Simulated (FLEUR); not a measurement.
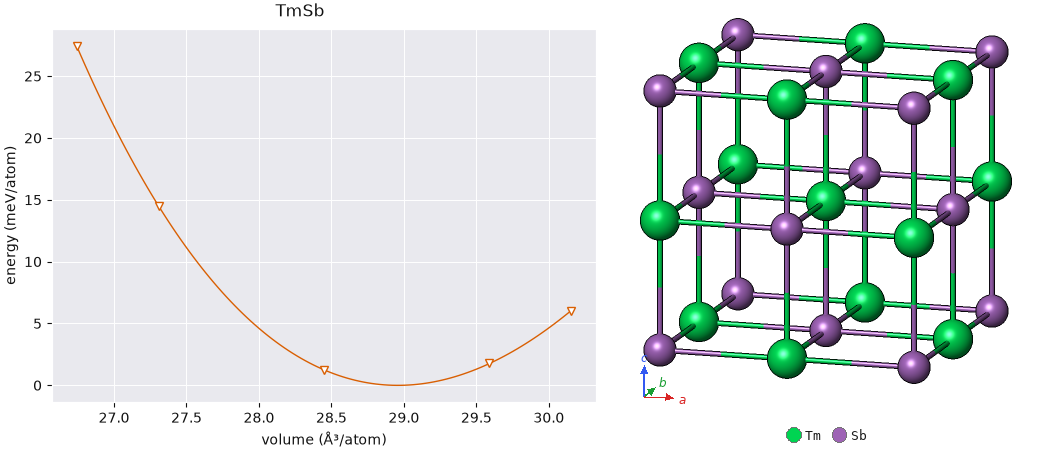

The plot gives the computed energy against volume for TmSb, space group Fm-3m (No. 225). The conventional cell is drawn beside the plot.

The given structure:
```
CELL_PARAMETERS angstrom
0.00000 3.05270 3.05270
3.05270 0.00000 3.05270
3.05270 3.05270 0.00000
ATOMIC_POSITIONS crystal
Tm 0.50000 0.50000 0.50000
Sb 0.00000 0.00000 0.00000
```

Calculation (FLEUR MaX-R8.1 (later development tree)): all-electron LAPW DFT, collinear spins; energies at scaled volumes of the given cell, shape and fractions fixed, counted from the fit's minimum, third-order Birch-Murnaghan fit. Level: AM05, collinear spin.

- k mesh: 8×8×8
- occupations: Fermi–Dirac
- smearing width: 0.05 eV
- potentials: all electron
- program settings: basis FLAPW, kmax 4.1 1/bohr

This calculation gives: equilibrium volume 28.96 Å³/atom and bulk modulus 43.1 GPa.

Now the level changes from AM05 to BH. Predict the effect.

The equilibrium volume falls from 28.96 to 27.27 Å³/atom (−5.8 %) and the bulk modulus rises from 43.1 to 57.0 GPa (+32 %).

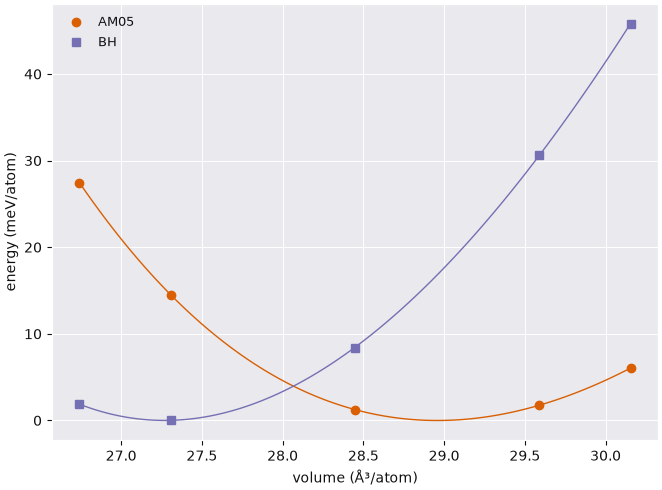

The two results together.

For both, limits of the calculation: may lie on a higher state.

V0 and the bulk modulus come from third-order Birch–Murnaghan fits.
